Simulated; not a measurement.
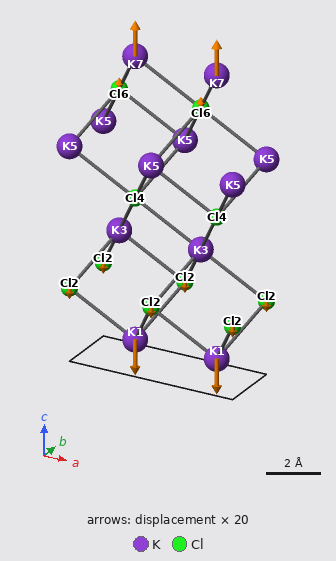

This is a relaxation of a slab of composition K4Cl3 (cut from the Fm-3m phase). The starting structure is drawn; orange arrows show the displacements, 20 times their true length.

A ball-and-stick model of the 2 × 1 repeat of the cell, outlined in the plane, without the vacuum, seen slightly off an axis.

Case: (1 1 1) slab, atoms relaxed. The slab is the (1 1 1) face of KCl.

Level of theory: DFT r2SCAN, scalar-relativistic, plane waves, PAW. Set-up: plane-wave cutoff 500 eV; k-point mesh 6 × 6 × 1; occupations gaussian; smearing width 0.05 eV; no spin polarisation; dipole correction; atoms relaxed in a fixed cell; force threshold 0.02 eV/Å; at most 60 steps.

Describe the change and its energy.

Answer. The largest moves relative to the structure's centre, 0.069 Å, are those of K1 and K7. K1 goes along the normal (−c). By element the largest moves are K 0.069 Å, Cl 0.021 Å. The cell stays as it was. Among the contacts that change: Cl6–K7 3.146 → 3.174 Å, Cl2–K3 3.146 → 3.156 Å. Over 2 geometry steps the energy falls by 4.4 meV per cell of the calculation. The largest force component goes from 0.081 to 0.0037 eV/Å. The run took roughly 2 core-minutes on a shared host.

Limits of the set-up: the cell has an odd number of electrons but was run without spin polarisation.
